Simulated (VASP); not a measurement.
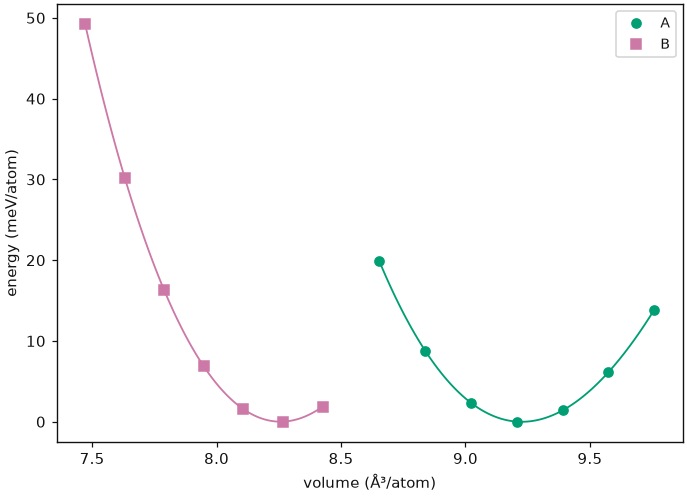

The figure compares two calculations of the energy against volume, each curve from its own zero. The first is for LiAlO₂, space group R-3m (No. 166).

The cell holds 4 atoms.

Method: plane-wave DFT, no spin polarisation; energies at scaled volumes of the given cell, shape and fractions fixed, counted from the fit's minimum, third-order Birch-Murnaghan fit (VASP 6.6.1). Level: PBE.

| setting | value |
| --- | --- |
| k mesh | 11×11×11 |
| occupations | Fermi–Dirac |
| smearing width | 0.05 eV |
| potentials | VASP PAW PBE potentials, recommended |
| wave cutoff | 520 eV |

In the second, Al is replaced by Ga on all its sites, which gives LiGaO₂ in the same structure.

> Which of A and B is the second calculation, and what did the change do?

A. The equilibrium volume rises from 8.26 to 9.23 Å³/atom (+12 %) and the bulk modulus falls from 179 to 160 GPa (−11 %).

For both, limits of the calculation: the atomic fractions, and in a volume scan the shape, are frozen while scaling, which makes layered, chain and framework solids too stiff.

V0 and the bulk modulus come from third-order Birch–Murnaghan fits.

Wall times with 4 atoms in the input: PBE equation of state (14 runs), 1.7 to 17 min each; PBE single point (2 runs), 2.4 to 3 min each. They ran on one MPI rank of Intel Xeon Platinum 8488C (Sapphire Rapids) or Intel Xeon Platinum 8559C (Emerald Rapids). The times give a sense of scale, and aren't a controlled comparison. The hosts were shared, so the times are rough.
